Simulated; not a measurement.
**Single-point calculation, with input and output: Ge**

Ge (2 atoms in the cell), computed with DFT PBEsol, scalar-relativistic, plane waves, PAW, no spin polarisation.

The structure derives from a Materials Project entry. It belongs to a series of runs on one base structure; here: mode 5 (176.0 1/cm) frozen in, largest displacement -0.300 A. Figures and captions count atoms from 1; the log counts them from 0 in places.

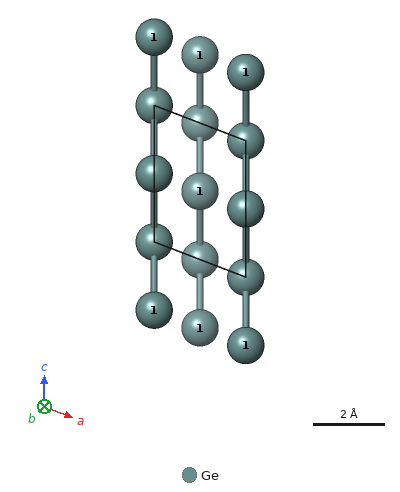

Figure 1. The structure (ball-and-stick view of the cell 2 times as large as that of the calculation, set on its symmetry axes, along the b axis; bonded neighbours outside the cell are drawn too; atoms are numbered from 1 in the order of the input). An atom can appear more than once, as a periodic image.

Summary

| quantity | value |
| --- | --- |
| outcome | converged |
| space group (tolerance 0.01 Å) | C2/c (15) |
| electrons treated | 28 |
| free energy | −8505.8339 eV |
| Fermi energy | 11.243 eV |
| gap on the k-point mesh | none (metallic) |
| pressure | 12.76 GPa |
| largest force (length of the vector) | 2.969 eV/Å |
| hardware | 2 threads of Intel Xeon (Sapphire Rapids), 192 GiB of memory available, shared host |
| wall time | 77 s (CPU time 2.4 min) |
| peak memory | 2 GiB |

Input
```yaml
crystal:
  lattice:
    - [-2.5630127546, 2.5630127546, 1.396662273]
    - [2.5630127546, -2.5630127546, 1.396662273]
    - [2.5630127546, 2.5630127546, -1.396662273]
  atoms:
    - { symbol: Ge, position: [0.2086166643, 0.7086166643, 0.4172333286] }
    - { symbol: Ge, position: [0.5413833357, 0.5413833357, 0.0827666714] }
basis:
  ecutwfc: 420
kpoints:
  mp_grid: { grid: [24, 24, 24] }
hamiltonian:
  xc: pbesol
scf:
  occupations: { method: gaussian, width: 0.15 }
output:
  forces: true
  stress: true
  eigenvalues: true
  write_density: true
  write_potential: true
  elf: true
  volumetric_format: npy
```

Command:
```bash
dft run input.yaml --threads 2 --pin off --max-ram 5120MiB --backend cpu --events-out ev --progress --plain --runs-dir out
```

Log
```
Engine: dft, x86_64-unknown-linux-gnu
Pseudopotentials: kind: paw
Pseudopotential: Ge, paw, valence charge 14, recommended cutoff 420 eV (normal), Ge.paw
Functional definition: PBEsol
  exchange = pbesol_x
  correlation = pbesol_c
Crystal: 2 atoms, lattice volume = 36.699 Å³
Basis set: ecut = 420 eV, 725 PW (Γ), exchange–correlation on 54×54×54 points (8 copies of the dense FFT grid, shifted against one another)
Bands: 18, of which v1, the nominal top of the filled ones, is band 14 counted from 1 (13 counted from 0)
Symmetry: 4 space group operations
Space group: C2/c (ITA 15), of the structure as read, at distance tolerance 3.3e-5 Å
k-points: 3614 of 13824
Non-local potential: Ge, projectors of the file, l = 0: 2, l = 1: 2, l = 2: 3, l = 3: 1
PAW form: soft (Blöchl's): semilocal exchange-correlation on the pseudo side does not see the compensation charge
PAW frozen core: Ge, regenerated for the run's functional, and the local potential with it (the file was generated under x = pbe(κ = 0.804, μ = 0.2195149727645171), c = pbe(β = 0.06672455060314922))
PAW one-centre angular grid: Ge, 590 points (default); XC on 64 Gauss nodes
Initial density: superposition of atomic densities (neutral atoms: chi_scale 0, normalization atom), corrected by the library's trained network
Initial wavefunctions: pseudopotential atomic-orbital guess
Functional: x = pbesol(κ = 0.804, μ = 0.12345679012345678), c = pbesol(β = 0.046)
SCF iter   1: F=—  HF=-8505.835346 eV  |F-HF|=—  |Δ(HF+E_count)|=         —  Δρ=2.38e-3  dr2=1.25e-3  ethr=1.77e-3  ⟨swp⟩=5.1  Hψ=292144  notcnv=0
preconditioner: auto → Kerker (q_TF=auto, 2.608 Å⁻¹)  [metal: Δε(μ)=0.001 eV  Ē_g=23.763 eV  σ=0.150 eV  W_gap=0.00  n_scr=16 (ndim 8)  ℏωp=32.4 eV  f_vac=0.000  D(μ)=1.00/eV (n_scr^D=4)]
SCF iter   2: F=—  HF=-8505.833911 eV  |F-HF|=—  |Δ(HF+E_count)|=   1.43e-3  Δρ=1.23e-3  dr2=3.65e-4  ethr=4.46e-6  ⟨swp⟩=2.0  Hψ=132316  notcnv=0
SCF iter   3: F=—  HF=-8505.833915 eV  |F-HF|=—  |Δ(HF+E_count)|=   4.20e-6  Δρ=6.15e-4  dr2=1.10e-4  ethr=1.30e-6  ⟨swp⟩=1.0  Hψ=64791  notcnv=0
SCF iter   4: F=—  HF=-8505.833911 eV  |F-HF|=—  |Δ(HF+E_count)|=   4.28e-6  Δρ=8.03e-5  dr2=2.57e-6  ethr=3.94e-7  ⟨swp⟩=2.0  Hψ=73125  notcnv=0
SCF iter   5: F=—  HF=-8505.833910 eV  |F-HF|=—  |Δ(HF+E_count)|=   1.22e-6  Δρ=2.06e-5  dr2=1.24e-7  ethr=9.16e-9  ⟨swp⟩=2.9  Hψ=115728  notcnv=0
SCF iter   6: F=-8505.833910 eV  HF=-8505.833910 eV  |F-HF|=3.70e-9  |Δ(HF+E_count)|=   2.51e-8  Δρ=6.05e-6  dr2=8.21e-9  ethr=3.57e-10  ⟨swp⟩=7.2  Hψ=353209  notcnv=0
SCF 1 converged in 6 iterations: F = -8505.833910 eV  dr2 = 8.21e-9
  greatest PAW one-centre occupation: 0.998 electrons in one spin orbital (limit 2), on the Ge atom at site 1 (counted from 0), in its partial waves of l = 2
SCF converged after 6 iterations
Free energy (F): -8505.833910 eV
Harris-Foulkes:  -8505.833910 eV  (|F-HF|=3.70e-9)
Internal energy: -8505.822642 eV  (E = F + TS)
E sigma→0 (E₀):  -8505.828276 eV
Entropy (-TS):   -0.011268 eV (-5.634 meV/atom)
Fermi energy:    11.243304 eV
--- Per-component energies (eV) ---
  E_band       = -227.297445
  E_kinetic    = 225.474596
  E_local      = -4434.965312  (includes V_loc(G=0)·N_el)
  E_nonlocal   = 837.847503
  E_hartree    = 1947.902093
  E_xc         = -151.831063
  E_vxc        = -131.777283  (∫ρ·V_xc dr)
  E_paw        = -3954.524757  (= ΣΔE_a)
  E_vpaw       = -619.687525  (= ΣTr[D̂ρ^β])
  E_aug_tail   = 0.000575  (compensation charges beyond the density's cutoff)
  E_ewald      = -2977.562150
  E_core_change = 1.835872  (= ΣΔE_core)
  E_smearing   = -0.011268  (= −TS)
  E_closure    = -0.000000  (closes the sum)
  Σ components = -8505.833910   (vs F -8505.833910, Δ=0.00e0)
--- Forces (eV/Å), atoms counted from 1 ---
  atom   1  Ge     2.09923612     2.09923612     0.00000000
  atom   2  Ge    -2.09923612    -2.09923612     0.00000000
  max |Σ_I F_I| component: 4.44e-16 eV/Å
--- Stress (GPa, compression-positive) ---
       15.585230      -3.491239      -3.810086
       -3.491239      15.585230       3.810086
       -3.810084       3.810084       7.112980
  P = ⅓ Tr σ = 12.7611 GPa (127.611 kbar)
--- Band table (eV; the first three rows and the last of 3614) ---
  k-point 0: bands = ["-13.7851", "-13.7514", "-13.6905", "-13.6613", "-13.5388", "-13.5095", "-13.4667", "-13.4444", "-13.4371", "-13.3347", "-2.7701", "7.4562", "8.0364", "9.7618", "12.7957", "18.4411", "18.8844", "20.0100"]
  k-point 1: bands = ["-13.7848", "-13.7515", "-13.6907", "-13.6610", "-13.5391", "-13.5092", "-13.4665", "-13.4443", "-13.4373", "-13.3352", "-2.7549", "7.2953", "8.0512", "9.8436", "12.9094", "18.3511", "18.8748", "19.9151"]
  k-point 2: bands = ["-13.7837", "-13.7517", "-13.6913", "-13.6598", "-13.5398", "-13.5085", "-13.4658", "-13.4440", "-13.4378", "-13.3365", "-2.7096", "6.8894", "8.0954", "10.0279", "13.2293", "18.0919", "18.8412", "19.7001"]
  k-point 3613: bands = ["-13.7847", "-13.7847", "-13.6390", "-13.6390", "-13.5593", "-13.5593", "-13.4733", "-13.4733", "-13.3415", "-13.3415", "1.2605", "1.2605", "6.0996", "6.0996", "16.8319", "16.8319", "23.0315", "23.0315"]
```

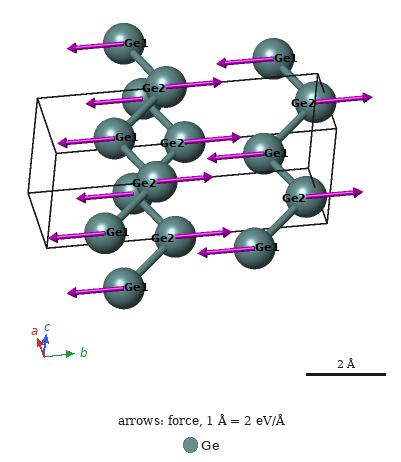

Figure 2. Forces on the atoms as pink arrows (ball-and-stick view of the cell 2 times as large as that of the calculation, set on its symmetry axes, seen at an oblique angle; bonded neighbours outside the cell are drawn too; atoms are numbered from 1 in the order of the input). The largest act on Ge1, Ge2 (2.97 eV/Å). The geometry is not a stationary point of this energy.

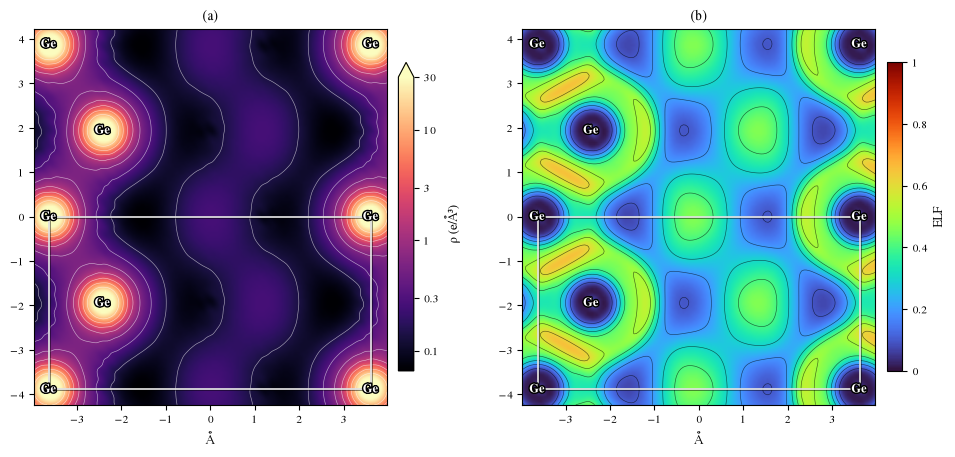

Figure 3. (a) valence electron density; (b) electron localisation function on the (100) plane of the conventional cell. Ge–Ge (2.29 Å): ρ at the midpoint is about 0.6 e/Å³; the ELF peaks at about 0.65 between the atoms. Away from the nuclei the density in this plane falls to 0.07 e/Å³ at its lowest. The plotted fields are those of the smooth pseudo-waves, so they aren't physical inside the PAW spheres.

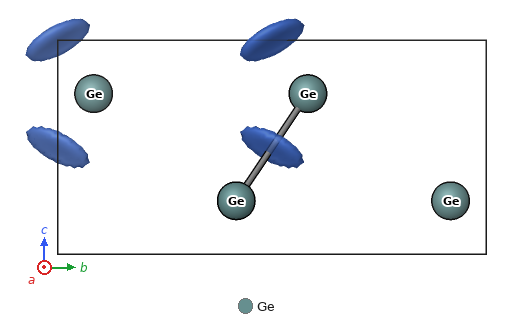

Figure 4. Isosurface of the electron localisation function at 0.6 (blue), seen along the a axis. Only the valence region is drawn (cores and ρ < 0.01 e/Å³ removed). Sticks mark near contacts. The outline is the cell set on symmetry axes. Along the contacts the grid gives the following. Ge–Ge (2.29 Å): the ELF peaks at about 0.65 between the atoms.
